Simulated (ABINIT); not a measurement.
# SiO2 (P6_422) in ABINIT: equation of state

Aim: energy against volume of SiO2 in PBE, for its equilibrium volume and stiffness.

All numbers are computed with ABINIT 10.8.3 (patched build); they aren't measurements. Logs are shortened: lines on timing, memory, paths and dates and some standing lists are left out, and cuts for length are marked. The log counts tension as positive stress, the text compression.

**1. Starting point**

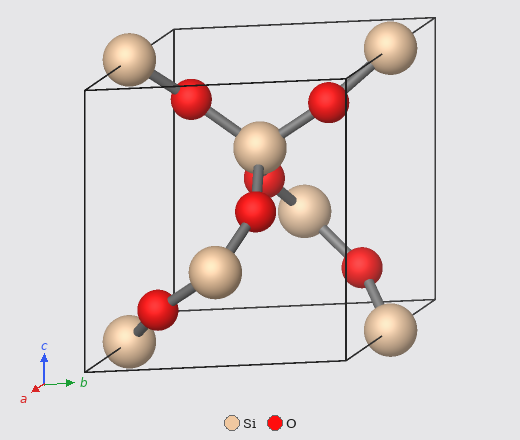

The structure, seen slightly off an axis (silicon light orange, oxygen red).

The cell comes from a database or a generator and needn't be the stable form of this composition.

**2. Equation of state, PBE**

The input, run.abi:

```
# Datasets: one volume each
ndtset 7
getwfk -1
scalecart1 3*0.9795861087
scalecart2 3*0.9864848297
scalecart3 3*0.9932883884
scalecart4 3*1.0000000000
scalecart5 3*1.0066227096
scalecart6 3*1.0131594038
scalecart7 3*1.0196128224

# Pseudopotentials
pp_dirpath "./"
pseudos "Si.GGA_PBE-JTH.xml, O.GGA_PBE-JTH.xml"

# Structure
acell 3*1.0 Angstrom
rprim
     5.0605222284     0.0000000000     0.0000000000
    -2.5302611142     4.3825408062     0.0000000000
     0.0000000000     0.0000000000     5.5413533100
ntypat 2
znucl 14 8
natom 9
typat 1 1 1 2 2 2 2 2 2
xred
     0.5000000000     0.0000000000     0.0000000000
     0.5000000000     0.5000000000     0.6666666667
     0.0000000000     0.5000000000     0.3333333333
     0.2086053700     0.7913946300     0.1666666667
     0.2086053700     0.4172107400     0.5000000000
     0.4172107400     0.2086053700     0.8333333333
     0.7913946300     0.2086053700     0.1666666667
     0.7913946300     0.5827892600     0.5000000000
     0.5827892600     0.7913946300     0.8333333333

# Plane-wave basis
ecut 625.861884 eV
pawecutdg 45.0
pawxcdev 0
pawovlp 30

# k points
kptopt 1
ngkpt 6 6 5
nshiftk 1
shiftk 0.0 0.0 0.0

# Exchange and correlation
ixc 11

# Bands and occupations
nband 30
occopt 3
tsmear 0.00183747

# SCF cycle
nstep 100
tolvrs 1.0e-9

# Output
iomode 3
prtwf 1
prtden 0
prteig 0
prtebands 0
prtvol 2
```

Potentials or basis: JTH PAW PBE v2.0.

Run with:

```
$ abinit run.abi > log 2>&1
```

run.abo:

```text
.Version 10.8.3 of ABINIT
 DATASET    1 : space group P6_4 2 2 (#181); Bravais hP (primitive hexag.)
================================================================================
 Values of the parameters that define the memory need for DATASET  1.
     intxc =       0    ionmov =       0      iscf =      17    lmnmax =       8
     lnmax =       4     mgfft =      48  mpssoang =       2    mqgrid =    3098
     natom =       9  nloc_mem =       2    nspden =       1   nspinor =       1
    nsppol =       1      nsym =      12    n1xccc =       1    ntypat =       2
    occopt =       3   xclevel =       2
       mpw =        4150          nfft =       97200          nkpt =          21
 PAW method is used; the additional fine FFT grid is defined by:
   mgfftf=        64    nfftf =    230400
================================================================================
================================================================================
[... 71 lines left out ...]
 DATASET    7 : space group P6_4 2 2 (#181); Bravais hP (primitive hexag.)
================================================================================
 Values of the parameters that define the memory need for DATASET  7.
     intxc =       0    ionmov =       0      iscf =      17    lmnmax =       8
     lnmax =       4     mgfft =      48  mpssoang =       2    mqgrid =    3225
     natom =       9  nloc_mem =       2    nspden =       1   nspinor =       1
    nsppol =       1      nsym =      12    n1xccc =       1    ntypat =       2
    occopt =       3   xclevel =       2
       mpw =        4680          nfft =       97200          nkpt =          21
 PAW method is used; the additional fine FFT grid is defined by:
   mgfftf=        72    nfftf =    259200
================================================================================
================================================================================

--------------------------------------------------------------------------------
------------- Echo of variables that govern the present computation ------------
--------------------------------------------------------------------------------
 -outvars: echo values of preprocessed input variables --------
            acell      1.8897261259E+00  1.8897261259E+00  1.8897261259E+00 Bohr
              amu      2.80855000E+01  1.59994000E+01
             ecut      2.30000000E+01 Hartree
           getwfk          -1
              ixc          11
           jdtset        1    2    3    4    5    6    7
         kptrlatt        6    0    0      0    6    0      0    0    5
          kptrlen1     5.12893660E+01
          kptrlen2     5.16505706E+01
          kptrlen3     5.20067927E+01
          kptrlen4     5.23582006E+01
          kptrlen5     5.27049538E+01
          kptrlen6     5.30472033E+01
          kptrlen7     5.33850927E+01
            natom           9
            nband          30
           ndtset           7
            ngfft          45      45      48
          ngfftdg1         60      60      64
          ngfftdg2         60      60      64
          ngfftdg3         60      60      64
          ngfftdg4         60      60      64
          ngfftdg5         60      60      64
          ngfftdg6         60      60      72
          ngfftdg7         60      60      72
             nkpt          21
            nstep         100
             nsym          12
           ntypat           2
           occopt           3
        pawecutdg      4.50000000E+01 Hartree
          pawovlp      3.0000000000E+01
         pawxcdev           0
           prtden           0
        prtebands           0
           prteig           0
           prtvol           2
            rprim1     4.9572172777E+00  0.0000000000E+00  0.0000000000E+00
                      -2.4786086389E+00  4.2930760946E+00  0.0000000000E+00
                       0.0000000000E+00  0.0000000000E+00  5.4282327259E+00
            rprim2     4.9921284087E+00  0.0000000000E+00  0.0000000000E+00
                      -2.4960642043E+00  4.3233100209E+00  0.0000000000E+00
                       0.0000000000E+00  0.0000000000E+00  5.4664609763E+00
            rprim3     5.0265579687E+00  0.0000000000E+00  0.0000000000E+00
[... 17 lines left out ...]
            typat      1  1  1  2  2  2  2  2  2
           useylm           1
           xangst1     2.4786086389E+00  0.0000000000E+00  2.0088496518E-16
                       1.2393043194E+00  2.1465380473E+00  3.6188218172E+00
                      -1.2393043194E+00  2.1465380473E+00  1.8094109086E+00
                      -9.2745542227E-01  3.3975173674E+00  9.0470545431E-01
                       4.0220977618E-16  1.7911174543E+00  2.7141163629E+00
                       1.5511532166E+00  8.9555872714E-01  4.5235272716E+00
                       3.4060640611E+00  8.9555872714E-01  9.0470545431E-01
                       2.4786086389E+00  2.5019586403E+00  2.7141163629E+00
                       9.2745542227E-01  3.3975173674E+00  4.5235272716E+00
           xangst2     2.4960642043E+00  0.0000000000E+00 -1.0114984732E-16
                       1.2480321022E+00  2.1616550104E+00  3.6443073175E+00
                      -1.2480321022E+00  2.1616550104E+00  1.8221536588E+00
                      -9.3398701367E-01  3.4214443343E+00  9.1107682939E-01
                       1.6102927371E-18  1.8037313731E+00  2.7332304882E+00
                       1.5620771907E+00  9.0186568653E-01  4.5553841469E+00
                       3.4300512180E+00  9.0186568653E-01  9.1107682939E-01
                       2.4960642043E+00  2.5195786478E+00  2.7332304882E+00
[... 94 lines left out ...]
                      -1.8127047545E+00  6.6404225341E+00  1.7682401106E+00
                       6.3967809007E-16  3.5007258002E+00  5.3047203318E+00
                       3.0317174746E+00  1.7503629001E+00  8.8412005530E+00
                       6.6571269837E+00  1.7503629001E+00  1.7682401106E+00
                       4.8444222292E+00  4.8900596340E+00  5.3047203318E+00
                       1.8127047545E+00  6.6404225341E+00  8.8412005530E+00
            xcart7     4.8752792536E+00 -3.1249933635E-16  0.0000000000E+00
                       2.4376396268E+00  4.2221156842E+00  7.1180123605E+00
                      -2.4376396268E+00  4.2221156842E+00  3.5590061803E+00
                      -1.8242509560E+00  6.6827193594E+00  1.7795030901E+00
                       9.6392631654E-16  3.5230240179E+00  5.3385092704E+00
                       3.0510282977E+00  1.7615120090E+00  8.8975154506E+00
                       6.6995302096E+00  1.7615120090E+00  1.7795030901E+00
                       4.8752792536E+00  4.9212073504E+00  5.3385092704E+00
                       1.8242509560E+00  6.6827193594E+00  8.8975154506E+00
             xred      5.0000000000E-01  0.0000000000E+00  3.7007434154E-17
                       5.0000000000E-01  5.0000000000E-01  6.6666666667E-01
                       5.9145837857E-18  5.0000000000E-01  3.3333333333E-01
                       2.0860537000E-01  7.9139463000E-01  1.6666666667E-01
                       2.0860537000E-01  4.1721074000E-01  5.0000000000E-01
                       4.1721074000E-01  2.0860537000E-01  8.3333333333E-01
                       7.9139463000E-01  2.0860537000E-01  1.6666666667E-01
                       7.9139463000E-01  5.8278926000E-01  5.0000000000E-01
                       5.8278926000E-01  7.9139463000E-01  8.3333333333E-01
            znucl       14.00000    8.00000

================================================================================

 chkinp: Checking input parameters for consistency, jdtset=   1.

 chkinp: Checking input parameters for consistency, jdtset=   2.
[... 52 lines left out ...]
- pspini: atom type   2  psp file is ./O.GGA_PBE-JTH.xml
 Pseudopotential format is: paw10
 basis_size (lnmax)=  4 (lmn_size=  8), orbitals=   0   0   1   1
 Spheres core radius: rc_sph= 1.41465230
 Shapefunction is SIN type: shapef(r)=[sin(pi*r/rshp)/(pi*r/rshp)]**2
 Radius for shape functions =  1.20231231
 Compensation charge density is not taken into account in XC energy/potential

   2.00391564E+03                                ecore*ucvol(ha*bohr**3)
--------------------------------------------------------------------------------

================================================================================

--- !BeginCycle
iteration_state: {dtset: 1, }
solver: {iscf: 17, nstep: 100, nline: 4, wfoptalg: 10, }
tolerances: {tolvrs: 1.00E-09, }
...
[... 3954 lines left out ...]
-Cartesian components of stress tensor (GPa)         [Pressure= -6.6272E+00 GPa]
- sigma(1 1)=  6.59039256E+00  sigma(3 2)=  0.00000000E+00
- sigma(2 2)=  6.59039256E+00  sigma(3 1)=  0.00000000E+00
- sigma(3 3)=  6.70069894E+00  sigma(2 1)=  0.00000000E+00

== END DATASET(S) ==============================================================
================================================================================

 -outvars: echo values of variables after computation  --------
            acell      1.8897261259E+00  1.8897261259E+00  1.8897261259E+00 Bohr
           etotal1    -1.0930549279E+02
           etotal2    -1.0931334602E+02
           etotal3    -1.0931862120E+02
           etotal4    -1.0932155548E+02
           etotal5    -1.0932238104E+02
           etotal6    -1.0932130026E+02
           etotal7    -1.0931847545E+02
            fcart1    -0.0000000000E+00 -5.7824115868E-19  4.1135289229E-24
                      -0.0000000000E+00 -5.7824115864E-19  6.0466505453E-24
                      -4.3115514462E-29 -5.7824115868E-19  4.1135289229E-24
                      -1.1144938025E-02  6.4345329686E-03 -4.4509139830E-24
                      -0.0000000000E+00 -1.2869065937E-02  4.1135289229E-24
                      -1.1144938025E-02 -6.4345329686E-03  4.1135289229E-24
                       1.1144938025E-02 -6.4345329686E-03 -2.6276910100E-23
                      -0.0000000000E+00  1.2869065937E-02  4.1135289229E-24
                       1.1144938025E-02  6.4345329686E-03  4.1135289229E-24
            fcart2    -3.8549410577E-19 -4.1197788306E-30  1.3174287301E-23
[... 136 lines left out ...]
                      -9.5924204553E-01  3.5139602734E+00  9.3571236930E-01
                       3.3850306735E-16  1.8525043138E+00  2.8071371079E+00
                       1.6043157964E+00  9.2625215691E-01  4.6785618465E+00
                       3.5227998875E+00  9.2625215691E-01  9.3571236930E-01
                       2.5635578419E+00  2.5877081165E+00  2.8071371079E+00
                       9.5924204553E-01  3.5139602734E+00  4.6785618465E+00
           xangst7     2.5798866761E+00 -1.6536752710E-16  0.0000000000E+00
                       1.2899433380E+00  2.2342474003E+00  3.7666899255E+00
                      -1.2899433380E+00  2.2342474003E+00  1.8833449628E+00
                      -9.6535203221E-01  3.5363427895E+00  9.4167248139E-01
                       5.1008783936E-16  1.8643040225E+00  2.8250174442E+00
                       1.6145346439E+00  9.3215201124E-01  4.7083624069E+00
                       3.5452387083E+00  9.3215201124E-01  9.4167248139E-01
                       2.5798866761E+00  2.6041907782E+00  2.8250174442E+00
                       9.6535203221E-01  3.5363427895E+00  4.7083624069E+00
             xred      5.0000000000E-01  0.0000000000E+00  3.7007434154E-17
                       5.0000000000E-01  5.0000000000E-01  6.6666666667E-01
                       5.9145837857E-18  5.0000000000E-01  3.3333333333E-01
                       2.0860537000E-01  7.9139463000E-01  1.6666666667E-01
                       2.0860537000E-01  4.1721074000E-01  5.0000000000E-01
                       4.1721074000E-01  2.0860537000E-01  8.3333333333E-01
                       7.9139463000E-01  2.0860537000E-01  1.6666666667E-01
                       7.9139463000E-01  5.8278926000E-01  5.0000000000E-01
                       5.8278926000E-01  7.9139463000E-01  8.3333333333E-01
 Calculation completed.
```

Run time: 21 min. Hardware: 1 thread of Intel Xeon Platinum 8259CL at 2.50GHz (Skylake/Cascade Lake), shared host; peak memory 0.25 GiB.

What came out:

* Equilibrium volume: 13.91 Å³/atom
* Bulk modulus at fixed shape and positions: 174 GPa
* Pressure derivative of the bulk modulus: 4.0

Energy against volume, from the lowest point:
```csv
volume (Å³/atom),energy (meV/atom)
12.836,51.06
13.109,27.32
13.382,11.37
13.655,2.50
13.928,0.00
14.201,3.27
14.474,11.81
```

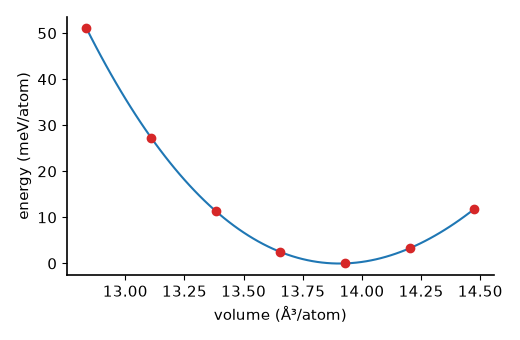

E(V) and its fit.

Caveat: pressures at fixed basis lie under the slope of the energies; the cell was scaled at fixed shape and fractional positions, which overstates the stiffness of a crystal with free parameters, most of all of layers and chains; the atomic spheres overlap.
